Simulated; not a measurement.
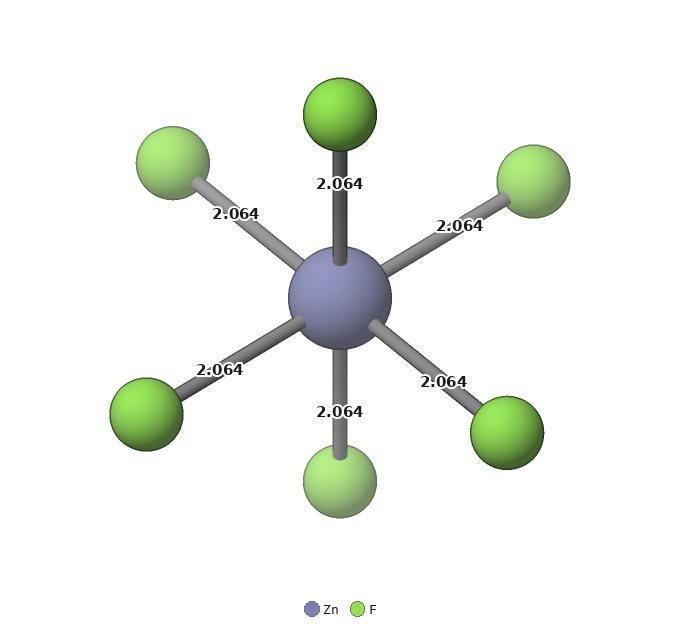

The surroundings of site Zn1 (at 0.500, 0.500, 0.500) in KZnF$_{3}$ in space group Pm-3m, with bond lengths in Å.

Origin of the cell: coordinates from a relaxation with the program, DFT PBE, scalar-relativistic, plane waves, PAW.

```
CELL_PARAMETERS angstrom
4.12756 0.00000 0.00000
0.00000 4.12756 0.00000
0.00000 0.00000 4.12756
ATOMIC_POSITIONS crystal
K 0.00000 0.00000 0.00000
Zn 0.50000 0.50000 0.50000
F 0.50000 0.50000 0.00000
F 0.00000 0.50000 0.50000
F 0.50000 0.00000 0.50000
```

Bond valence s = exp((R0 − d)/b), R0 fitted to published crystal structures with b = 0.37 Å; R0 in Å: Zn2+–F 1.615.

### Calculate the bond-valence sum of Zn1 from the bonds drawn.

6 × 0.297 = 1.78 v.u., against a formal valence of 2: underbonded (bonds long for this ion) by 0.22.

Further R0 (Å): K+–F 1.971.

### And over the whole structure?

| site | x, y, z | formal valence | bond-valence sum | difference |
| --- | --- | --- | --- | --- |
| K1 | 0.000, 0.000, 0.000 | +1 | 0.93 | -0.07 |
| Zn1 | 0.500, 0.500, 0.500 | +2 | 1.79 | -0.21 |
| F1 | 0.500, 0.500, 0.000 | −1 | 0.91 | -0.09 |

These sums include all anions within 5 Å. The global instability index (root mean square of the differences over all atoms) is 0.12 v.u.: moderate strain, common in real structures. Cells relaxed with PBE tend to have slightly long bonds, which would lower such sums; a cell held at other lengths needn't follow.

The PBE cell relaxation behind this (5 atoms in its input) took 17 s of wall time on one thread of Arm Neoverse V2. The command was `dft run input.yaml --threads 1 --pin off --max-ram 2560MiB --backend cpu --events-out ev --progress --plain --runs-dir out`. The host was shared, and the program was a development build.
